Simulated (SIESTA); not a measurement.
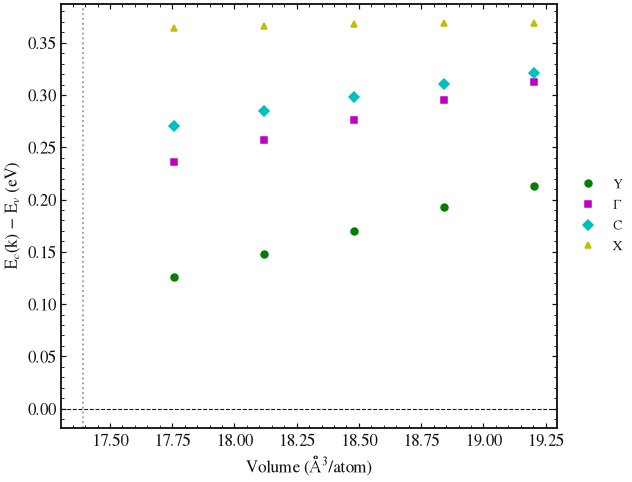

Lowest conduction level at each named k point, counted from the valence-band top at Γ. In reduced coordinates of the cell that was run, Y is (0, 0, 0.5), C is (−0.5, 0, 0.5) and X is (−0.5, 0, 0). One run is left out (dotted line).

System: TiS3, space group P2_1/m, 8 atoms in the cell. The cell is scaled at fixed shape and fractional positions. At 18.48 Å³/atom, a = 4.98 Å, b = 3.40 Å, c = 8.81 Å, α = 90.00°, β = 97.62°, γ = 90.00°. Level of theory: LDA, PseudoDojo 0.4 standard (LDA files), no spin polarisation, no spin-orbit coupling, 4×6×2 k mesh, Fermi-Dirac smearing of 0.05 eV; code SIESTA 5.4.2.

| volume | Y (eV) | Γ (eV) | C (eV) | X (eV) |
| --- | --- | --- | --- | --- |
| 17.76 Å³/atom | 0.13 | 0.24 | 0.27 | 0.36 |
| 18.12 Å³/atom | 0.15 | 0.26 | 0.28 | 0.37 |
| 18.48 Å³/atom | 0.17 | 0.28 | 0.30 | 0.37 |
| 18.84 Å³/atom | 0.19 | 0.29 | 0.31 | 0.37 |
| 19.21 Å³/atom | 0.21 | 0.31 | 0.32 | 0.37 |

**What does the missing run, at 17.39 Å³/atom, give?**

Fits through the other points against the logarithm of the volume give 0.10 eV at Y, 0.22 eV at Γ, 0.26 eV at C and 0.36 eV at X (straight lines). The run itself gives 0.10, 0.21, 0.25 and 0.36 eV, within 0.01 eV of the estimates.

**What are the deformation potentials dE/d ln V?**

Straight lines against ln V have slopes of +1.1 eV at Y, +1.0 eV at Γ, +0.7 eV at C and +0.1 eV at X.

The basis of atomic orbitals isn't converged, which shifts gaps and empty levels. LDA, GGA and most meta-GGA functionals understate gaps.

Cost: 6 timed runs behind this (LDA single point; inputs of 8 atoms) took 2 to 2.3 min of wall time each (median 2.1 min), on one thread of Arm Neoverse V1. Launch command of the longest: `siesta < TiS3.fdf > TiS3.out 2>&1`. The hosts were shared with other jobs, which can slow a run.
